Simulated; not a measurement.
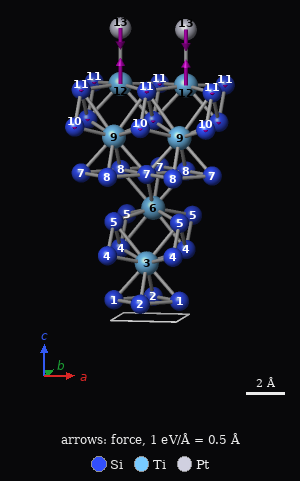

Starting geometry of a slab of composition Ti4Si8Pt (cut from the Cmcm phase) with the computed forces as purple arrows. A ball-and-stick model of the cell of the calculation, outlined in the plane, without the vacuum, seen slightly off an axis.

Case: Pt put at a top Ti site. The slab is the (0 1 0) face of TiSi2 with Pt on it. 6 atoms are held fixed.

Theory: DFT PBEsol, scalar-relativistic, plane waves, PAW. (plane-wave cutoff 420 eV; k-point mesh 8 × 8 × 1; occupations gaussian; smearing width 0.1 eV; no spin polarisation; dipole correction; atoms relaxed in a fixed cell; force threshold 0.03 eV/Å; at most 70 steps)

**What follows when this structure is relaxed?**

It isn't relaxed: the largest force vector, on Ti12, is 2.80 eV/Å. The final displacements follow the starting forces only in part (cosine between the two patterns 0.81). The energy falls by 1.573 eV per cell of the calculation in 6 accepted moves (7 points after the start). The largest force component left free by the constraints goes from 2.8 to 0.0026 eV/Å. 1 step only repeated the SCF at the same geometry. Pt13 moves most: 0.57 Å along the normal (−c). Largest moves by element: Pt 0.57 Å, Si 0.20 Å, Ti 0.17 Å. The cell doesn't change. Among the contacts that change: Ti12–Pt13 2.960 → 2.222 Å, Si10–Ti12 2.599 → 2.781 Å, Ti9–Ti12 3.140 → 3.289 Å, Ti9–Si11 3.008 → 2.862 Å.

Limits of the set-up: the periodic images lie only 3.5 Å apart, so the values are limited by the cell's size.

Timing: the PBEsol relaxation behind this (13 atoms in its input) took 5.8 min (wall time) on one thread of Intel Xeon Platinum 8488C (Sapphire Rapids), with a peak memory of 0.84 GiB. The command was `dft run input.yaml --threads 1 --pin off --max-ram 2560MiB --backend cpu --events-out ev --progress --plain --runs-dir out`. The host was shared, so the time is rough. The program was a development build.
